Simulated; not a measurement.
**A point defect in TiO2: densities and their changes**

Supercell: a = 8.66 Å, b = 8.66 Å, c = 8.66 Å, α = 117.15°, β = 101.20°, γ = 110.45°.

All numbers below come from an electronic-structure code, DFT PBE, scalar-relativistic, plane waves, PAW.

Core electrons are frozen (PAW), so the maps are meaningful between the atoms, not at the nuclei.

### 1. The defect

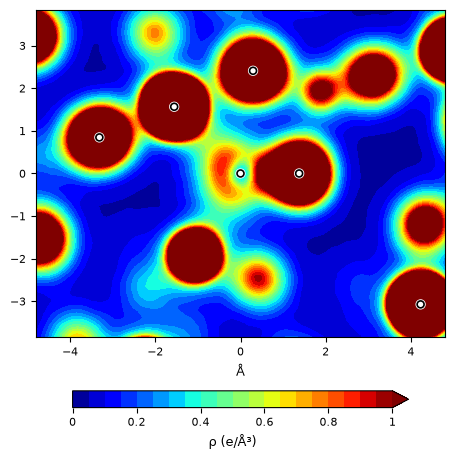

A point defect in TiO2, in a 48-site supercell (relaxed): valence pseudo-density, on a plane through the defect site (centre) and two of its neighbours; periodic copies of the defect may show near the edges. Circles mark nuclei.

Host space group Pbcn; k mesh 2×2×2, Gaussian smearing of 0.05 eV; spin-polarised. Periodic copies of the defect are only 8.7 Å apart, so its states may overlap. The defect started at one place with small seeded moments; other sites and spin states weren't tried.

Which defect is it: interstitial Li, a titanium vacancy or B on an oxygen site?

Answer. B on an oxygen site: the site holds an atom whose density differs from that of its host twins. Counted by group (filled d shells left out), the cell holds 3 valence electrons fewer than the perfect one.

### 2. Spin

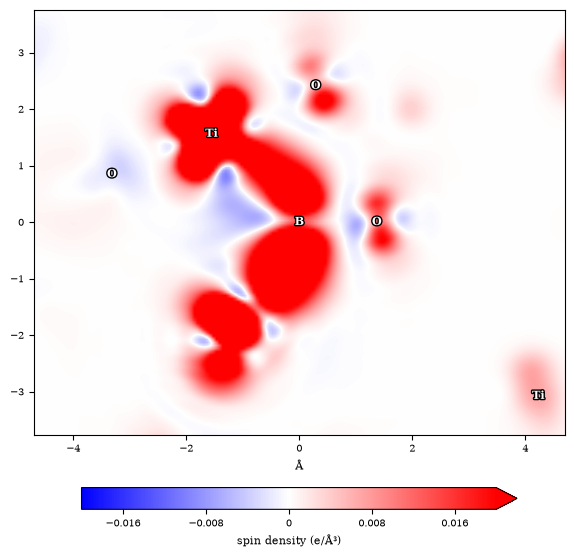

B on an oxygen site in TiO2 (48-site supercell, relaxed). Spin density (up less down): a map on a plane through the defect site (centre) and two of its neighbours; periodic copies of the defect may show near the edges.

How large is the moment, and where does it sit?

Answer. The supercell carries 1.0 μB. The unpaired spin is localised: about 65 % of it stands above the even share that like atoms far from the site hold, and about 20 % lies on the two atoms within 1.7 Å of the site, out of 48. The largest shares are on one Ti atom 2.3 Å from the site (25 %), the B atom at the site (20 %), one Ti atom 2.2 Å from the site (10 %) and one Ti atom 4.3 Å from the site (under 10 %). Shares are sums over atomic cells sized by the Bader volumes.

### 3. States near the Fermi level

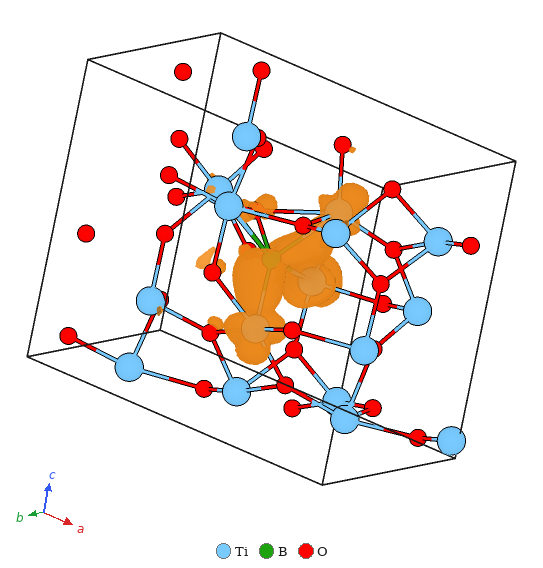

B on an oxygen site in TiO2 (48-site supercell, relaxed). Density of the Kohn–Sham states between −0.68 and −0.07 eV from the Fermi level (set midway between the highest filled and lowest empty level), scaled to one electron: orange surface at 0.02 1/Å³, in the supercell (defect at the centre) seen at an oblique angle.

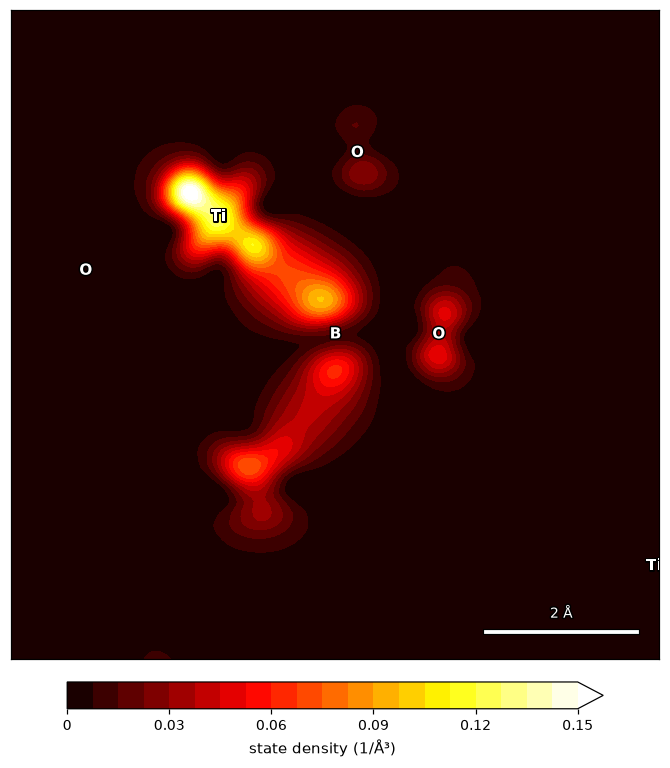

Also shown: a map on a plane through the defect site (centre) and two of its neighbours; periodic copies of the defect may show near the edges.

Describe this state.

Answer. The summed density of these states is localised: about 65 % of it stands above the even share that like atoms far from the site hold, and about 25 % lies on the two atoms within 1.7 Å of the site, out of 48. The largest shares are on the B atom at the site (20 %), two Ti atoms 2.3 Å from the site (25 % together) and one Ti atom 2.3 Å from the site (10 %). Shares are sums over atomic cells sized by the Bader volumes. Projected on a minimal set of atomic orbitals, a measure other than the cells, its character is Ti 3d (65 %), B 2p (15 %) and O 2p (15 %). The window holds 3 spin-orbitals, filled. The perfect supercell's gap on this k mesh is 2.5 eV (semilocal functionals narrow gaps, and a coarse mesh can miss the band edges).

### 4. Changing the charge

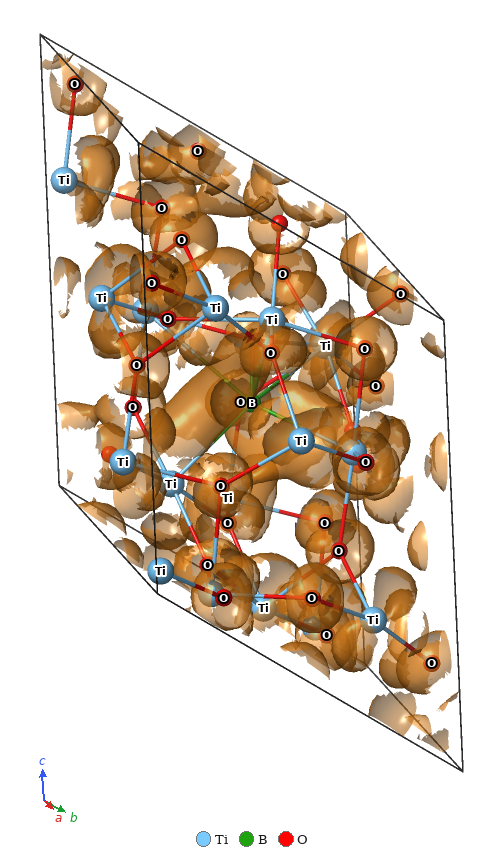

*B on an oxygen site in TiO2 (48-site supercell, charge −1 at the neutral defect's positions). Change of density from the neutral defect, for each electron added, positive where density is gained: orange surfaces at +0.003, none at −0.003 1/Å³, in the supercell (defect at the centre) seen slightly off an axis (the regions close to the nuclei are left out). Cores are masked to 1.0 Å (Ti), 0.7 Å (B) and 0.6 Å (O).*

Host space group Pbcn; k mesh 2×2×2, Gaussian smearing of 0.05 eV; spin-polarised; the charge is compensated by a uniform background, with no correction for the cell's size. The B atom has relaxed 0.9 Å away from where it was put; distances are from its end position. Periodic copies of the defect are only 8.7 Å apart, so its states may overlap. The defect started at one place with small seeded moments; other sites and spin states weren't tried.

Does the defect hold the charge?

Answer. The map is the change of the whole density, so it holds the host's screening as well as the carrier: under 10 % of it stands above the even share that like atoms far from the site hold, and under 10 % lies on the two atoms within 1.7 Å of the site, out of 48.
- Shares are sums over atomic cells sized by the Bader volumes.
- The moment goes from 1.0 to 1.0 μB.
- The charged cell has no gap at its Fermi level and the moment changes by less than the charge: the charge is exchanged largely with partly filled bands or levels, so in this small cell it isn't a clean charge state of the defect, whatever the isolated defect does.

Run times: 3.9 min (neutral defect), 11 s (perfect supercell), 3.2 min (state densities) and 4.7 min (charged defect), on 4 threads of Arm Neoverse V1, on a shared host.
